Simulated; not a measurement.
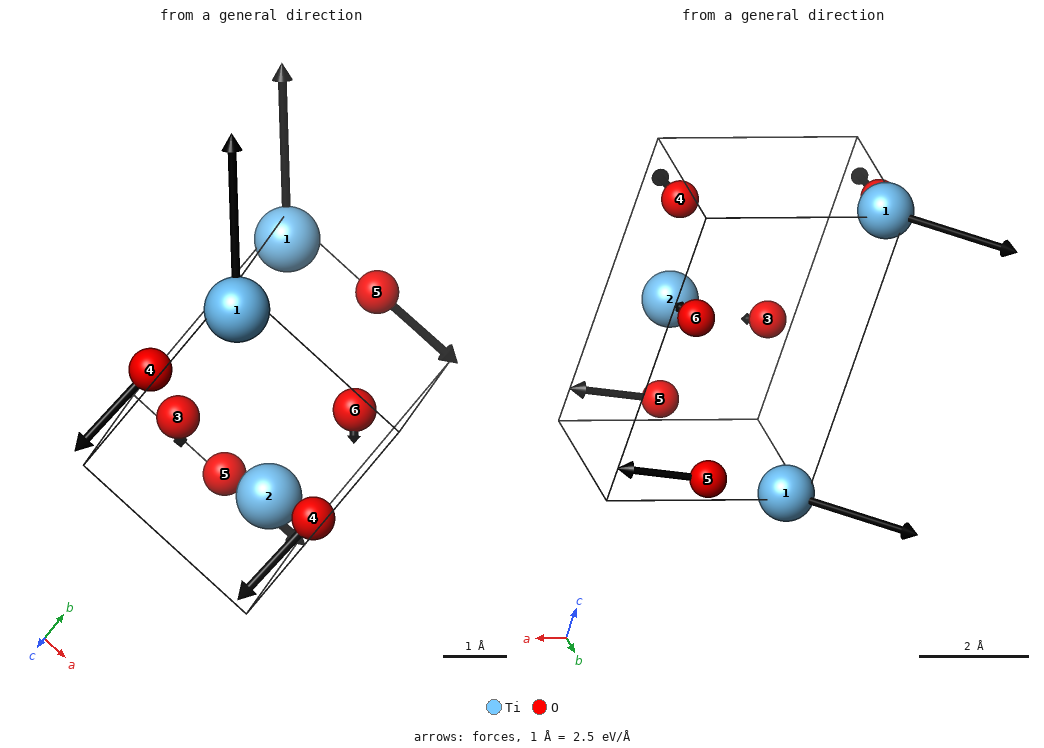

An orthographic spheres-only view of the structure, from two general directions. The cell (the run's own, in a reduced setting) is drawn as a box. The arrows are the computed forces on the atoms.

System: TiO2. The numbers come from an electronic-structure code, DFT PBE, scalar-relativistic, plane waves, PAW, using plane waves up to 420 eV, k-points about 0.23 Å⁻¹ apart, Gaussian smearing of 0.05 eV, no spin polarisation.

Has this structure been optimised to equilibrium?

No. The atoms still feel forces of up to about 5.9 eV/Å, far above a usual threshold of 0.01 to 0.03 eV/Å.

Find the atom with the largest force.

Ti1, about 5.9 eV/Å.

The structure comes from a structure as deposited in the Crystallography Open Database. The cell was then strained or its atoms displaced on purpose. The program was used for an electronic-structure calculation on it.

Time and hardware: the PBE single point behind this (6 atoms in its input) needed 30 s of wall time on 2 threads of AMD EPYC 7R43 (Zen 3), with a peak memory of 0.71 GiB. The host was shared, so the time is rough. The program was a development build.
